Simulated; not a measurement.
**Run report: GaS, geometry relaxation (part 1 of 2)**

System: GaS (P6₃/mmc, 8 atoms in the cell).
Method: DFT, PBE, plane-wave PAW, default files, scalar-relativistic, frozen cores, no spin polarisation.

Its volume is 1.02 times that of the source entry. It belongs to a series of runs on one base structure; here: volume scaled by 1.02, ions relaxed. Figures and captions count atoms from 1; the log counts them from 0 in places.

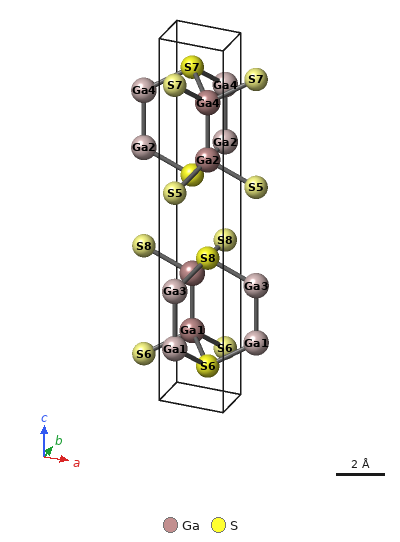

Figure 1. The structure as given in the input (ball-and-stick view of the cell of the calculation, seen slightly off an axis; neighbours outside the cell are drawn fainter; atoms are numbered from 1 in the order of the input). Near neighbours in the crystal (not all of them lie inside the picture): Ga has 1 Ga at 2.46 Å and 3 S at 2.35 Å; S has 3 Ga at 2.35 Å.

Input file:
```yaml
crystal:
  lattice:
    - [3.6087424138, 0.0, 0.0]
    - [-1.8043712069, 3.1252626061, 0.0]
    - [0.0, 0.0, 15.6026519982]
  atoms:
    - { symbol: Ga, position: [0.3333333333, 0.6666666667, 0.1710185084] }
    - { symbol: Ga, position: [0.6666666667, 0.3333333333, 0.6710185084] }
    - { symbol: Ga, position: [0.3333333333, 0.6666666667, 0.3289814916] }
    - { symbol: Ga, position: [0.6666666667, 0.3333333333, 0.8289814916] }
    - { symbol: S, position: [0.3333333333, 0.6666666667, 0.6008026213] }
    - { symbol: S, position: [0.6666666667, 0.3333333333, 0.1008026213] }
    - { symbol: S, position: [0.3333333333, 0.6666666667, 0.8991973787] }
    - { symbol: S, position: [0.6666666667, 0.3333333333, 0.3991973787] }
kpoints:
  mp_grid: { grid: [14, 14, 3] }
scf:
  occupations: { method: fermi_dirac, width: 0.02 }
hamiltonian:
  xc: pbe
  pseudopotentials: { kind: paw, frozen_core: stored }
output:
  forces: true
  stress: true
  populations: true
  efg: { quadrupole_moments_barn: { Ga: 0.107, S: -0.0694 } }
  write_density: true
  write_potential: true
  elf: true
  volumetric_format: npy
relax:
  f_tol: 0.02
  max_steps: 60
```

Run as:
```bash
dft run input.yaml --threads 1 --pin off --max-ram 3072MiB --backend cpu --events-out ev --progress --plain --runs-dir out
```

The program's output:
```
Warning: output.stress: scf.convergence.dr2_threshold = 1e-7 eV (the SCF's general default) is looser than the 8e-10 eV advised for a printed stress (1e-10 eV for each atom of the cell: 8). What an SCF threshold leaves in a stress goes as its square root, and in the free energy as the threshold itself, and one threshold admits the most on a small cell: of the crystals measured, under no hybrid functional and no lock of the moments, on runs that ended without the residual-converged pass, on stresses that held no estimate of that error, the worst erred by over 100 MPa in a component at 1e-7 eV an atom and by under 5 at 1e-10. Every solve of this run answers to scf.convergence.dr2_threshold, and the tensor of one is reported: a single SCF on the reported geometry and on this run's grids (its basis.xc_grid and basis.ecutrho_ratio typed), with scf.convergence.dr2_threshold at 8e-10 eV or tighter, prints it and tightens no other solve. Else set scf.convergence.dr2_threshold to 8e-10 eV or tighter. The threshold is an SCF's pass mark: one that does not reach it within its budget of iterations ends unconverged, or closes short of it on a stop that the run arms, and scf.convergence.dr2_threshold's page says what that costs each kind of run
Engine: dft, x86_64-unknown-linux-gnu
Pseudopotentials: kind: paw
Pseudopotential: Ga, paw, valence charge 13, recommended cutoff 420 eV (normal), Ga.paw
Pseudopotential: S, paw, valence charge 6, recommended cutoff 420 eV (normal), S.paw
Functional definition: PBE
  parameter kappa = 0.804
  parameter beta = 0.06672455060314922
  exchange = pbe_x(kappa = kappa, mu = beta*pi^2/3)
  correlation = pbe_c(beta = beta)
Crystal: 8 atoms, lattice volume = 175.971 Å³
Basis set: ecut = 420 eV, 3389 PW (Γ), exchange–correlation on 50×50×216 points (8 copies of the dense FFT grid, shifted against one another)
Bands: 46, of which v1, the nominal top of the filled ones, is band 38 counted from 1 (37 counted from 0)
Symmetry: 24 space group operations
Space group: P63/mmc (ITA 194), of the structure as read, at distance tolerance 5.6e-5 Å
k-points: 48 of 588
Non-local potential: Ga, projectors of the file, l = 0: 2, l = 1: 2, l = 2: 3, l = 3: 1
Non-local potential: S, projectors of the file, l = 0: 2, l = 1: 2, l = 2: 2
PAW form: soft (Blöchl's): semilocal exchange-correlation on the pseudo side does not see the compensation charge
PAW one-centre angular grid: Ga, 590 points (default); XC on 64 Gauss nodes
PAW one-centre angular grid: S, 110 points (default); XC on 64 Gauss nodes
Initial density: superposition of atomic densities (neutral atoms: chi_scale 0, normalization atom), corrected by the library's trained network
Initial wavefunctions: pseudopotential atomic-orbital guess
Functional: x = pbe(κ = 0.804, μ = 0.2195149727645171), c = pbe(β = 0.06672455060314922)
SCF iter   1: F=—  HF=-18745.512135 eV  |F-HF|=—  |Δ(HF+E_count)|=         —  Δρ=1.26e-3  dr2=2.28e-3  ethr=1.77e-3  ⟨swp⟩=7.1  Hψ=8847  notcnv=0
preconditioner: auto → Resta (q_TF=auto, 2.372 Å⁻¹)  ε∞=4.0  [insulator: Δε(μ)=1.580 eV  Ē_g=14.083 eV  σ=0.020 eV  W_gap=1.00  n_scr=52 (ndim 8)  ℏωp=24.4 eV  f_vac=0.037  D(μ)=0.00/eV (n_scr^D=0)  ε∞_Penn≈4.0]
SCF iter   2: F=—  HF=-18745.511592 eV  |F-HF|=—  |Δ(HF+E_count)|=   5.42e-4  Δρ=6.98e-4  dr2=6.77e-4  ethr=3.00e-6  ⟨swp⟩=2.0  Hψ=4472  notcnv=0  defer=93
SCF iter   3: F=—  HF=-18745.511981 eV  |F-HF|=—  |Δ(HF+E_count)|=   3.88e-4  Δρ=2.55e-4  dr2=7.88e-5  ethr=8.91e-7  ⟨swp⟩=2.0  Hψ=3912  notcnv=0  defer=93
iter 4 did not close the SCF: its close was put off for the readings that it lacked (scf_convergence_deferred on its scf_iter line)
SCF iter   4: F=-18745.511939 eV  HF=-18745.511933 eV  |F-HF|=6.38e-6  |Δ(HF+E_count)|=   4.76e-5  Δρ=7.50e-5  dr2=7.94e-6  ethr=1.04e-7  ⟨swp⟩=2.0  Hψ=3854  notcnv=0  defer=93
iter 5 did not close the SCF: its close was put off for the readings that it lacked (scf_convergence_deferred on its scf_iter line)
SCF iter   5: F=-18745.511941 eV  HF=-18745.511939 eV  |F-HF|=1.71e-6  |Δ(HF+E_count)|=   5.93e-6  Δρ=2.81e-5  dr2=1.59e-6  ethr=1.04e-8  ⟨swp⟩=2.0  Hψ=2660  notcnv=0  defer=93
SCF iter   6: F=-18745.511941 eV  HF=-18745.511941 eV  |F-HF|=5.25e-8  |Δ(HF+E_count)|=   1.94e-6  Δρ=8.08e-6  dr2=1.75e-7  ethr=2.09e-9  ⟨swp⟩=6.2  Hψ=14394  notcnv=0
SCF 1 converged in 6 iterations: F = -18745.511941 eV  dr2 = 1.75e-7
  greatest PAW one-centre occupation: 0.995 electrons in one spin orbital (limit 2), on the Ga atom at site 3 (counted from 0), in its partial waves of l = 2
relax step   1: F+E_penalty+E_count = -18745.51194094 eV  Δ(F+E_penalty+E_count) = +0.000e0 eV  max|allowed force component| = 1.347e-1 eV/Å  Δτ_max = 0.0000 Å  (6 SCF iters, dr2 threshold 1.00e-5 eV, accepted)
Initial density: handed on by an earlier stage of this run
Initial wavefunctions: those handed on with the density
iter 1 solved again at ethr=1.90e-6 eV; its pass at ethr=3.10e-3 eV (dr2=1.45e-3 eV) is discarded
SCF iter   1: F=—  HF=-18745.516790 eV  |F-HF|=—  |Δ(HF+E_count)|=         —  Δρ=1.13e-3  dr2=1.53e-3  ethr=1.90e-6  ⟨swp⟩=2.0  Hψ=6478  notcnv=0  defer=176
preconditioner: auto → Resta (q_TF=auto, 2.372 Å⁻¹)  ε∞=4.0  [insulator: Δε(μ)=1.612 eV  Ē_g=14.111 eV  σ=0.020 eV  W_gap=1.00  n_scr=52 (ndim 8)  ℏωp=24.4 eV  f_vac=0.043  D(μ)=0.00/eV (n_scr^D=0)  ε∞_Penn≈4.0]
SCF iter   2: F=—  HF=-18745.516500 eV  |F-HF|=—  |Δ(HF+E_count)|=   2.90e-4  Δρ=5.82e-4  dr2=4.32e-4  ethr=1.90e-6  ⟨swp⟩=2.0  Hψ=3696  notcnv=0  defer=176
SCF iter   3: F=—  HF=-18745.516755 eV  |F-HF|=—  |Δ(HF+E_count)|=   2.54e-4  Δρ=8.07e-5  dr2=1.36e-5  ethr=5.68e-7  ⟨swp⟩=2.0  Hψ=3702  notcnv=0  defer=176
SCF iter   4: F=—  HF=-18745.516761 eV  |F-HF|=—  |Δ(HF+E_count)|=   6.49e-6  Δρ=5.91e-5  dr2=5.13e-6  ethr=1.79e-8  ⟨swp⟩=2.0  Hψ=3856  notcnv=0  defer=176
SCF iter   5: F=-18745.516758 eV  HF=-18745.516757 eV  |F-HF|=4.95e-7  |Δ(HF+E_count)|=   4.04e-6  Δρ=1.28e-5  dr2=4.01e-7  ethr=1.49e-9  ⟨swp⟩=6.9  Hψ=15555  notcnv=0
SCF 2 converged in 5 iterations: F = -18745.516758 eV  dr2 = 4.01e-7
  greatest PAW one-centre occupation: 0.995 electrons in one spin orbital (limit 2), on the Ga atom at site 2 (counted from 0), in its partial waves of l = 2
relax step   2: F+E_penalty+E_count = -18745.51675751 eV  Δ(F+E_penalty+E_count) = -4.817e-3 eV  max|allowed force component| = 1.361e-2 eV/Å  Δτ_max = 0.0204 Å  (5 SCF iters, dr2 threshold 1.13e-6 eV, accepted)
iter 1 solved again at ethr=5.35e-10 eV; its pass at ethr=3.10e-3 eV (dr2=4.07e-7 eV) is discarded
SCF iter   1: F=—  HF=-18745.516517 eV  |F-HF|=—  |Δ(HF+E_count)|=         —  Δρ=1.29e-5  dr2=4.07e-7  ethr=5.35e-10  ⟨swp⟩=1.0  Hψ=5570  notcnv=0  defer=176
preconditioner: auto → Resta (q_TF=auto, 2.372 Å⁻¹)  ε∞=4.0  [insulator: Δε(μ)=1.601 eV  Ē_g=14.114 eV  σ=0.020 eV  W_gap=1.00  n_scr=52 (ndim 8)  ℏωp=24.4 eV  f_vac=0.042  D(μ)=0.00/eV (n_scr^D=0)  ε∞_Penn≈4.0]
SCF iter   2: F=—  HF=-18745.516757 eV  |F-HF|=—  |Δ(HF+E_count)|=   2.40e-4  Δρ=8.60e-6  dr2=1.95e-7  ethr=5.35e-10  ⟨swp⟩=2.9  Hψ=4097  notcnv=0  defer=176
SCF iter   3: F=-18745.516758 eV  HF=-18745.516758 eV  |F-HF|=3.79e-8  |Δ(HF+E_count)|=   3.13e-7  Δρ=4.83e-6  dr2=5.32e-8  ethr=1.32e-10  ⟨swp⟩=8.5  Hψ=14100  notcnv=0
SCF 3 converged in 3 iterations: F = -18745.516758 eV  dr2 = 5.32e-8
relax step   3: F+E_penalty+E_count = -18745.51675759 eV  Δ(F+E_penalty+E_count) = -7.897e-8 eV  max|allowed force component| = 1.374e-2 eV/Å  Δτ_max = 0.0000 Å  (3 SCF iters, accepted)
```

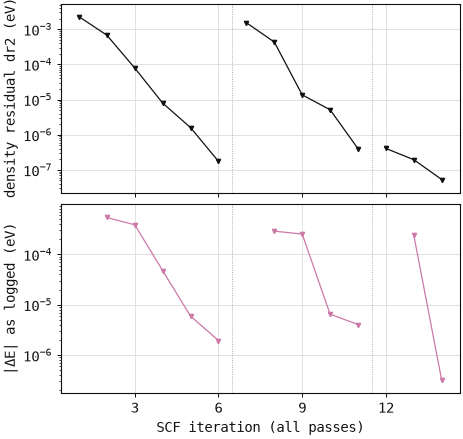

Figure 2. Convergence of the self-consistent field: density residual dr2 and size of the energy change against the SCF iteration. The dotted lines part the SCF passes of the relaxation: geometry steps, rejected trials and re-solves on a re-selected basis. The passes take 6, 5 and 3 iterations.

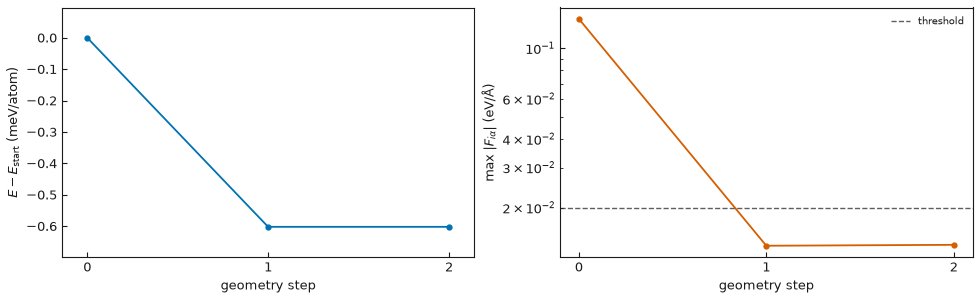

Figure 3. Progress of the relaxation, step by step (the first geometry is step 0 here and step 1 in the log).

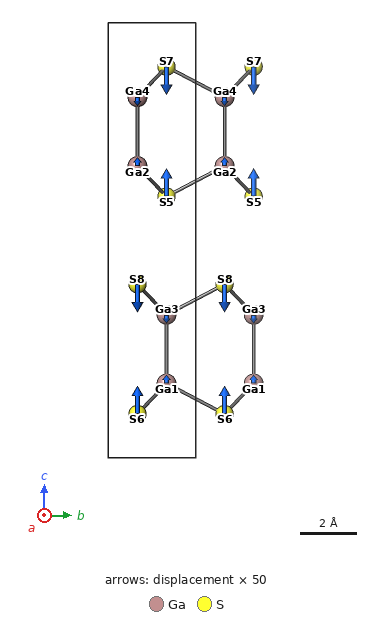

Figure 4. The starting structure with the displacements as blue arrows, magnified 50 times (ball-and-stick view of the cell of the calculation, repeated 1 × 2 × 1, along the a axis). The largest moves, 0.020 Å, are those of S5, S6, S7 and S8. Largest moves by element: S 0.020 Å, Ga 0.006 Å. The lattice vectors keep their values. Distances before and after: Ga1–Ga3 2.465 → 2.452 Å, Ga1–S6 2.354 → 2.347 Å. The space group stays P6_3/mmc (No. 194). The energy falls by 0.6 meV per atom in 2 geometry steps. The largest force component goes from 0.13 to 0.014 eV/Å. (Atoms are counted from 1 in the order of the input.)

```
NSCF: frozen V_eff on 48 k-points
the band table was solved once a step of the walk had ended and its energy, with any forces and stress, was formed, with the checks that follow a solve (11215 applications of the Hamiltonian). They found nothing against the state; the energy, forces and stress were not computed again (output.eigenvalues in the input reference)
SCF converged after 3 iterations
Free energy (F): -18745.516758 eV
Harris-Foulkes:  -18745.516758 eV  (|F-HF|=3.79e-8)
Internal energy: -18745.516758 eV  (E = F + TS)
E sigma→0 (E₀):  -18745.516758 eV
Fermi energy:    6.879362 eV
--- Per-component energies (eV) ---
  E_band       = -332.164618
  E_kinetic    = 887.696034
  E_local      = -10173.527828  (includes V_loc(G=0)·N_el)
  E_nonlocal   = 1815.205535
  E_hartree    = 4693.045881
  E_xc         = -663.204958
  E_vxc        = -579.542760  (∫ρ·V_xc dr)
  E_paw        = -10358.603435  (= ΣΔE_a)
  E_vpaw       = -1668.108373  (= ΣTr[D̂ρ^β])
  E_aug_tail   = -0.000434  (compensation charges beyond the density's cutoff)
  E_ewald      = -4946.127553
  E_smearing   = -0.000000  (= −TS)
  E_closure    = 0.000000  (closes the sum)
  Σ components = -18745.516758   (vs F -18745.516758, Δ=0.00e0)
--- Forces (eV/Å), atoms counted from 1 ---
  atom   1  Ga     0.00000000     0.00000000    -0.01373737
  atom   2  Ga     0.00000000    -0.00000000    -0.01373737
  atom   3  Ga     0.00000000     0.00000000     0.01373737
  atom   4  Ga     0.00000000    -0.00000000     0.01373737
  atom   5  S      0.00000000     0.00000000     0.00100761
  atom   6  S      0.00000000    -0.00000000     0.00100761
  atom   7  S      0.00000000     0.00000000    -0.00100761
  atom   8  S      0.00000000    -0.00000000    -0.00100761
  max |Σ_I F_I| component: 1.76e-16 eV/Å
--- Stress (GPa, compression-positive) ---
        1.281553       0.000000      -0.000000
        0.000000       1.281553      -0.000000
       -0.000000      -0.000000       1.811245
  P = ⅓ Tr σ = 1.4581 GPa (14.581 kbar)
--- PAW observables at the nuclei: V_zz in 10²¹ V/m², potentials from the cell's mean, atoms counted from 1 ---
  atom   1  Ga V_zz =    -7.348036   η = 0.0000   by run symmetry: allowed   C_q = -19.0112 MHz
            electrostatic potential = -4128.823070 V   contact ρ = none
  atom   2  Ga V_zz =    -7.348036   η = 0.0000   by run symmetry: allowed   C_q = -19.0112 MHz
            electrostatic potential = -4128.823070 V   contact ρ = none
  atom   3  Ga V_zz =    -7.348036   η = 0.0000   by run symmetry: allowed   C_q = -19.0112 MHz
            electrostatic potential = -4128.823070 V   contact ρ = none
  atom   4  Ga V_zz =    -7.348036   η = 0.0000   by run symmetry: allowed   C_q = -19.0112 MHz
            electrostatic potential = -4128.823070 V   contact ρ = none
  atom   5  S  V_zz =    -5.832799   η = 0.0000   by run symmetry: allowed   C_q = +9.7879 MHz
            electrostatic potential = -1632.260047 V   contact ρ = none
  atom   6  S  V_zz =    -5.832799   η = 0.0000   by run symmetry: allowed   C_q = +9.7879 MHz
            electrostatic potential = -1632.260047 V   contact ρ = none
  atom   7  S  V_zz =    -5.832799   η = 0.0000   by run symmetry: allowed   C_q = +9.7879 MHz
            electrostatic potential = -1632.260047 V   contact ρ = none
  atom   8  S  V_zz =    -5.832799   η = 0.0000   by run symmetry: allowed   C_q = +9.7879 MHz
            electrostatic potential = -1632.260047 V   contact ρ = none
--- Band table (eV; the first three rows and the last of 48) ---
  k-point 0: bands = ["-8.8472", "-8.8449", "-8.7169", "-8.7169", "-8.7167", "-8.7167", "-8.6625", "-8.6625", "-8.6624", "-8.6624", "-8.6352", "-8.6352", "-8.6351", "-8.6351", "-8.5743", "-8.5589", "-8.4833", "-8.4833", "-8.4832", "-8.4832", "-8.0077", "-7.8419", "-7.7043", "-7.5276", "-0.7790", "-0.3842", "1.6218", "2.6697", "4.4739", "4.4739", "4.5645", "4.5645", "4.5710", "4.5710", "4.6647", "4.6647", "4.7351", "6.0836", "7.6843", "8.3354", "8.8853", "9.0712", "10.6641", "10.6641", "10.7610", "10.7610"]
  k-point 1: bands = ["-8.8466", "-8.8455", "-8.7169", "-8.7169", "-8.7168", "-8.7168", "-8.6625", "-8.6625", "-8.6624", "-8.6624", "-8.6352", "-8.6352", "-8.6351", "-8.6351", "-8.5707", "-8.5629", "-8.4832", "-8.4832", "-8.4832", "-8.4832", "-7.9790", "-7.9047", "-7.6386", "-7.5588", "-0.6962", "-0.5025", "1.8625", "2.3677", "4.4863", "4.4863", "4.5204", "4.5204", "4.6159", "4.6159", "4.6516", "4.6516", "5.0846", "5.7260", "7.9179", "8.2262", "8.9223", "9.0146", "10.6862", "10.6862", "10.7344", "10.7344"]
  k-point 2: bands = ["-8.8511", "-8.8481", "-8.7328", "-8.7307", "-8.7151", "-8.7150", "-8.6995", "-8.6933", "-8.6593", "-8.6593", "-8.6368", "-8.6367", "-8.6340", "-8.6340", "-8.5531", "-8.5443", "-8.4836", "-8.4836", "-8.4749", "-8.4748", "-7.9351", "-7.7733", "-7.6455", "-7.4700", "-0.7345", "-0.3560", "1.6562", "2.6102", "4.0651", "4.1404", "4.2432", "4.3098", "4.3882", "4.4855", "4.4944", "4.5958", "4.9259", "6.0556", "8.0348", "8.5890", "9.1823", "9.3628", "10.4072", "10.5516", "10.7703", "10.8577"]
  k-point 47: bands = ["-8.9829", "-8.9824", "-8.9187", "-8.9181", "-8.7692", "-8.7692", "-8.7193", "-8.7191", "-8.6423", "-8.6423", "-8.6138", "-8.6138", "-8.6075", "-8.6075", "-8.5211", "-8.5209", "-8.5096", "-8.5095", "-8.3590", "-8.3590", "-6.0292", "-6.0182", "-5.9257", "-5.9142", "-1.1789", "-1.1651", "-0.3010", "-0.2847", "1.2861", "1.3608", "1.7035", "1.7984", "3.0343", "3.1895", "3.6419", "3.7518", "4.1766", "4.2791", "8.0777", "8.2958", "9.1791", "9.2593", "10.3994", "10.5042", "10.9929", "11.5171"]
```

Time and hardware: the run behind this (8 atoms in its input) took 2.4 min (wall time) on one thread of Intel Xeon at 2.5 GHz (Skylake/Cascade Lake), with a peak memory of 0.65 GiB. The host was shared, so the time is rough. The program was a development build.
